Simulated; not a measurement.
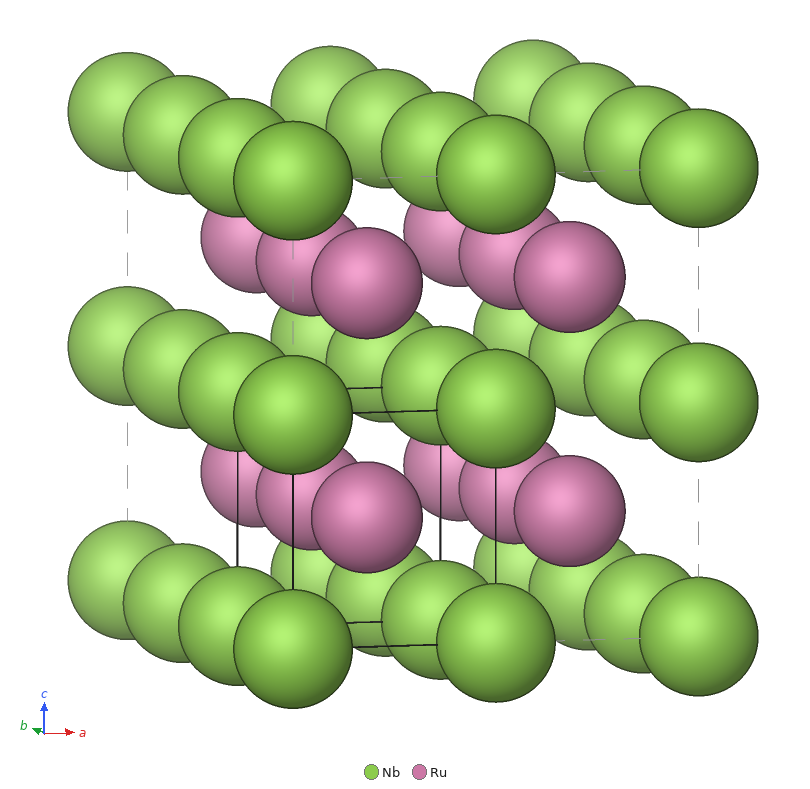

A spheres-only rendering, viewed slightly off an axis. The structure is repeated 2×3×2 times; solid lines mark one conventional unit cell.

The stoichiometry is NbRu. Space group: P4/mmm (No. 123). Lattice: primitive tetragonal. Cell content: 1 Nb, 1 Ru, that is 1 formula unit. About every Nb there are eight Ru and four Nb. The coordination shell of Ru holds eight Nb and four Ru. Some metal-metal contacts may not be counted.

The structure comes from a structure as deposited in the Crystallography Open Database. It was relaxed with DFT PBE, scalar-relativistic, plane waves, PAW under a constraint or pressure on the cell, so some stress remains.

At this level of theory the cell isn't at rest (compressed, at 30 GPa), so its distances can differ from those at equilibrium, the more so the softer the solid.

Timing: the run behind this (2 atoms in its input) took 32 s (wall time) on one thread (processor not recorded). The program was a development build.
